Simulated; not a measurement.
## NaI: 9 runs along one coordinate

System: NaI (I4/mmm, 2 atoms in the cell).
Method: DFT PBE, scalar-relativistic, plane waves, PAW, no spin polarisation.

The 9 runs differ only in the geometry, by a strain of the cell at fixed fractional positions. Against run 5, the strain is εxx = η. The structure derives from an entry of the Crystallography Open Database.

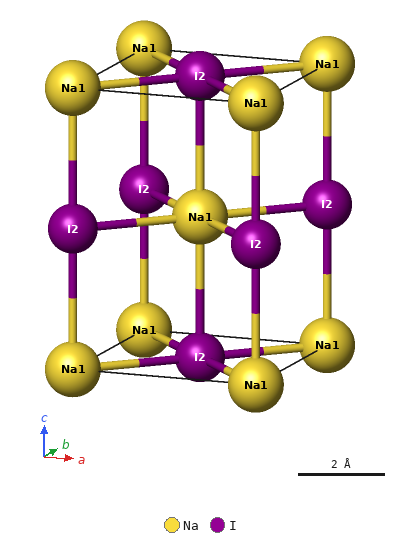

Figure 1. The structure of run 5 (ball-and-stick view of the cell 2 times as large as that of the calculation, set on its symmetry axes, seen slightly off an axis; atoms are numbered from 1 in the order of the input). An atom can appear more than once, as a periodic image.

### Input of run 5
```yaml
crystal:
  lattice:
    - [0.0, 3.2364, 3.2364]
    - [3.357765, 0.0, 3.2364]
    - [3.357765, 3.2364, 0.0]
  atoms:
    - { symbol: Na, position: [0.0, 0.0, 0.0] }
    - { symbol: I, position: [0.5, 0.5, 0.5] }
basis:
  ecutwfc: 420
kpoints:
  mp_grid: { grid: [6, 6, 6] }
hamiltonian:
  xc: pbe
scf:
  occupations: { method: gaussian, width: 0.05 }
output:
  forces: true
  stress: true
  eigenvalues: true
```

Command:
```bash
dft run input.yaml --threads 1 --pin off --max-ram 2560MiB --backend cpu --events-out ev --progress --plain --runs-dir out
```

Lattice vectors (Å) and fractional positions of run 5:
```
   0.000000    3.236400    3.236400
   3.357765    0.000000    3.236400
   3.357765    3.236400    0.000000
Na  0.000000  0.000000  0.000000
I   0.500000  0.500000  0.500000
```

Run 3 differs from it as follows:
```diff
-    - [3.357765, 0.0, 3.2364]
-    - [3.357765, 3.2364, 0.0]
+    - [2.99367, 0.0, 3.2364]
+    - [2.99367, 3.2364, 0.0]
```

### Results, with one run withheld

| run | strain parameter η (%) | free energy per atom, from the lowest run given (meV) | pressure (GPa) | gap on the mesh (eV) |
| --- | --- | --- | --- | --- |
| 1 | −18.0723 | 176.35 | 6.41 | 4.08 |
| 2 | −14.4578 | 85.63 | 4.00 | 3.96 |
| 3 | −10.8434 | ? | ? | ? |
| 4 | −7.2289 | 8.35 | 1.20 | 3.74 |
| 5 | 0.0000 | 0.00 | −0.11 | 3.53 |
| 6 | 3.6145 | 7.04 | −0.46 | 3.44 |
| 7 | 7.2289 | 17.36 | −0.69 | 3.37 |
| 8 | 9.0313 | 23.15 | −0.77 | 3.35 |
| 9 | 10.8434 | 29.15 | −0.84 | 3.33 |

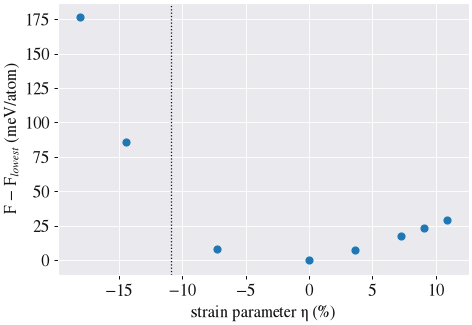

Figure 2. Free energy per atom of the runs given; the dotted line marks run 3.

Estimate the energy of run 3 from the others.

A cubic polynomial in the coordinate, fitted to the 8 runs given, misses them by at most 4.13 meV per atom. With x = η + 1.1301, it reads F = −3.7184 + 1.2651 x + 0.35119 x² − 0.02026 x³ (meV per atom). At run 3 it gives 35.69 meV per atom, and the run itself gives 34.14. The fit has its minimum at η = −2.7141 %. The fit misses that run by 1.55 meV per atom. The gap on the mesh goes, without turning, from 4.08 eV in run 1 to 3.33 eV in run 9; run 3 has 3.84 eV. These are gaps of this functional on this mesh, which can miss the band edges; they aren't the measured gap.

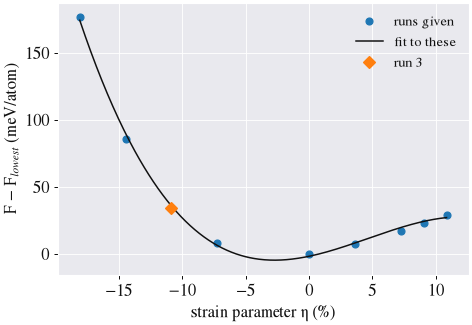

Figure 3. The fit and the withheld run.

### Output, shortened to warnings, some set-up lines, iterations and results (run 3)
```
Basis set: ecut = 420 eV, 1235 PW (Γ), exchange–correlation on 64×60×60 points (8 copies of the dense FFT grid, shifted against one another)
Symmetry: 16 space group operations
k-points: 30 of 216
Initial density: superposition of atomic densities (neutral atoms: chi_scale 0, normalization atom), corrected by the library's trained network
[...]
SCF iter   1: F=—  HF=-9001.812461 eV  |F-HF|=—  |Δ(HF+E_count)|=         —  Δρ=6.00e-4  dr2=4.70e-4  ethr=1.77e-3  ⟨swp⟩=6.0  Hψ=2749  notcnv=0
SCF iter   2: F=—  HF=-9001.812705 eV  |F-HF|=—  |Δ(HF+E_count)|=   2.44e-4  Δρ=8.34e-4  dr2=1.01e-3  ethr=1.81e-6  ⟨swp⟩=2.8  Hψ=1255  notcnv=0
SCF iter   3: F=—  HF=-9001.812468 eV  |F-HF|=—  |Δ(HF+E_count)|=   2.38e-4  Δρ=5.04e-4  dr2=3.66e-4  ethr=1.81e-6  ⟨swp⟩=2.0  Hψ=611  notcnv=0
SCF iter   4: F=—  HF=-9001.812389 eV  |F-HF|=—  |Δ(HF+E_count)|=   7.92e-5  Δρ=2.55e-4  dr2=8.82e-5  ethr=1.41e-6  ⟨swp⟩=2.0  Hψ=598  notcnv=0
SCF iter   5: F=—  HF=-9001.812369 eV  |F-HF|=—  |Δ(HF+E_count)|=   1.94e-5  Δρ=1.01e-4  dr2=1.40e-5  ethr=3.39e-7  ⟨swp⟩=2.0  Hψ=870  notcnv=0
SCF iter   6: F=—  HF=-9001.812379 eV  |F-HF|=—  |Δ(HF+E_count)|=   9.38e-6  Δρ=1.52e-4  dr2=3.33e-5  ethr=5.37e-8  ⟨swp⟩=2.0  Hψ=619  notcnv=0
SCF iter   7: F=—  HF=-9001.812373 eV  |F-HF|=—  |Δ(HF+E_count)|=   5.98e-6  Δρ=1.12e-4  dr2=1.85e-5  ethr=5.37e-8  ⟨swp⟩=1.0  Hψ=510  notcnv=0
SCF iter   8: F=—  HF=-9001.812370 eV  |F-HF|=—  |Δ(HF+E_count)|=   3.10e-6  Δρ=8.04e-5  dr2=9.57e-6  ethr=5.37e-8  ⟨swp⟩=1.0  Hψ=510  notcnv=0
SCF iter   9: F=—  HF=-9001.812367 eV  |F-HF|=—  |Δ(HF+E_count)|=   2.87e-6  Δρ=2.02e-5  dr2=5.86e-7  ethr=3.68e-8  ⟨swp⟩=2.0  Hψ=629  notcnv=0
SCF iter  10: F=-9001.812367 eV  HF=-9001.812367 eV  |F-HF|=7.66e-10  |Δ(HF+E_count)|=   1.91e-7  Δρ=7.49e-7  dr2=7.09e-10  ethr=3.85e-10  ⟨swp⟩=4.0  Hψ=2460  notcnv=0
SCF 1 converged in 10 iterations: F = -9001.812367 eV  dr2 = 7.09e-10
SCF converged after 10 iterations
Free energy (F): -9001.812367 eV
Harris-Foulkes:  -9001.812367 eV  (|F-HF|=7.66e-10)
Internal energy: -9001.812367 eV  (E = F + TS)
E sigma→0 (E₀):  -9001.812367 eV
Fermi energy:    5.735290 eV
--- Per-component energies (eV) ---
  E_band       = -596.382662
  E_kinetic    = 310.695471
  E_local      = -3258.166025  (includes V_loc(G=0)·N_el)
  E_nonlocal   = 25.177588
  E_hartree    = 1481.809892
  E_xc         = -167.728728
  E_vxc        = -179.621722  (∫ρ·V_xc dr)
  E_paw        = -5080.389286  (= ΣΔE_a)
  E_vpaw       = -458.086197  (= ΣTr[D̂ρ^β])
  E_aug_tail   = -0.000043  (compensation charges beyond the density's cutoff)
  E_ewald      = -2313.211236
  E_smearing   = -0.000000  (= −TS)
  E_closure    = -0.000000  (closes the sum)
  Σ components = -9001.812367   (vs F -9001.812367, Δ=0.00e0)
--- Forces (eV/Å), atoms counted from 1 ---
  atom   1  Na     0.00000000     0.00000000    -0.00000000
  atom   2  I      0.00000000    -0.00000000     0.00000000
  max |Σ_I F_I| component: 3.11e-30 eV/Å
--- Stress (GPa, compression-positive) ---
        4.637949       0.000000       0.000000
        0.000000       1.196736       0.000000
        0.000000       0.000000       1.196736
  P = ⅓ Tr σ = 2.3438 GPa (23.438 kbar)
```

Run times: 9 timed runs behind this (PBE single point; inputs of 2 atoms) needed 1.7 to 2.7 s of wall time each (median 2.4 s), on one thread of Arm Neoverse V2. The hosts were shared, and the program was a development build.
